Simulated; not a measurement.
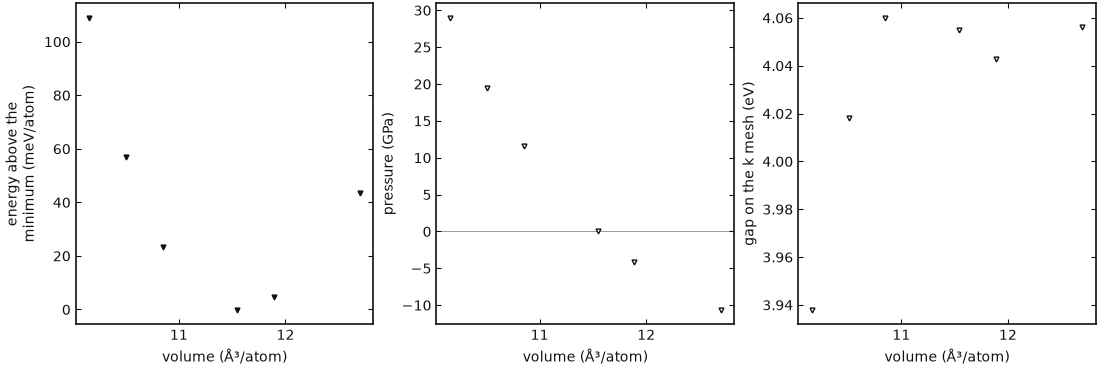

Plotted: energy above the minimum, pressure and gap on the k mesh against volume for ZrO₂, space group P4_2/nmc (No. 137).

Starting cell:
```yaml
crystal:
  lattice:
    - [3.62107, 0.00000, 0.00000]
    - [0.00000, 3.62107, 0.00000]
    - [0.00000, 0.00000, 5.28246]
  atoms:
    - { symbol: Zr, position: [0.00000, 0.00000, 0.00000] }
    - { symbol: Zr, position: [0.50000, 0.50000, 0.50000] }
    - { symbol: O, position: [0.00000, 0.50000, 0.19279] }
    - { symbol: O, position: [0.00000, 0.50000, 0.69279] }
    - { symbol: O, position: [0.50000, 0.00000, 0.30721] }
    - { symbol: O, position: [0.50000, 0.00000, 0.80721] }
```

Method: third-order Birch-Murnaghan fit to density functional energies at scaled volumes of the given relaxed cell, shape and atoms relaxed at each volume (as far as symmetry leaves them free); energies count from the fitted minimum; plane waves with PAW datasets, Γ-centred k mesh. Level: PBE, no spin polarisation.

- wave cutoff: 420 eV
- k mesh: 6×6×6
- occupations: Gaussian
- smearing width: 0.02 eV

The points at volume 11.198 Å³/atom and 12.237 Å³/atom are left out of the plot. What values does the calculation give there?

| volume (Å³/atom) | energy above the minimum (meV/atom) | pressure (GPa) | gap on the k mesh (eV) |
| --- | --- | --- | --- |
| 11.198 | 5.4 | 5.25 | 4.076 |
| 12.237 | 17.3 | −7.48 | 4.041 |

Wall time of the runs with 6 atoms in the input, where recorded: PBE fixed-volume relaxation (7 runs), 19 to 43 s each; PBE cell relaxation, 34 s. They ran on one thread of Arm Neoverse V2. Launch command: `dft run input.yaml --threads 1 --pin off --max-ram 2560MiB --backend cpu --events-out ev --progress --plain --runs-dir out`. The times give a sense of scale, and aren't a controlled comparison. The hosts were shared, and the program was a development build.
